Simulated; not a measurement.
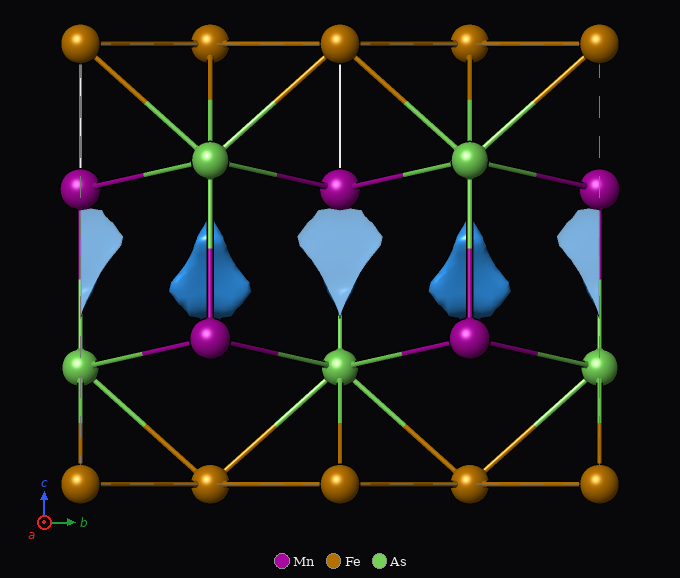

The blue surface encloses the points that the centre of a probe sphere of radius 0.45 Å can occupy in MnFeAs (P4/nmm, No. 129), computed on a grid of about 0.16 Å (2×2×1 cells shown, view along the a axis; pale faces close the region where the box cuts it).

The atoms' radii are covalent radii (Cordero): Mn 1.39 Å, Fe 1.32 Å, As 1.19 Å.

Source of the atomic positions: coordinates from a relaxation with DFT r2SCAN, scalar-relativistic, plane waves, PAW.

```
Mn Fe As
1.0
     3.72712    0.00000    0.00000
     0.00000    3.72712    0.00000
     0.00000    0.00000    6.32488
Mn Fe As
2 2 2
Cartesian
  0.0000 1.8636 2.0901
  1.8636 0.0000 4.2348
  0.0000 0.0000 0.0000
  1.8636 1.8636 0.0000
  0.0000 1.8636 4.6528
  1.8636 0.0000 1.6720
```

Question: Describe the connectivity of the accessible space.

Answer: They are isolated pockets that do not connect across cells.

Question: What share of the cell can the probe's centre reach?

Answer: About 1.7 % of the volume (1.5 Å³ of 87.9 Å³).

Question: Give the largest included and the largest free sphere.

Answer: The largest sphere that fits anywhere has a diameter of 1.52 Å; the largest that can travel through the crystal, about 0.7 Å.

Question: How does the connectivity change as the probe shrinks?

Answer: Below a radius of about 0.36 Å the space forms a two-dimensional network in layers parallel to (001). Below a radius of about 0.19 Å the space forms a three-dimensional network. These are grid estimates, good to about 0.05 Å.

Time and hardware: the r2SCAN cell relaxation behind this (6 atoms in its input) needed 11 min (wall time) on one thread of Arm Neoverse V1. Launch command: `dft run input.yaml --threads 1 --pin off --max-ram 2560MiB --backend cpu --events-out ev --progress --plain --runs-dir out`. The host was shared with other jobs. The program was a development build.
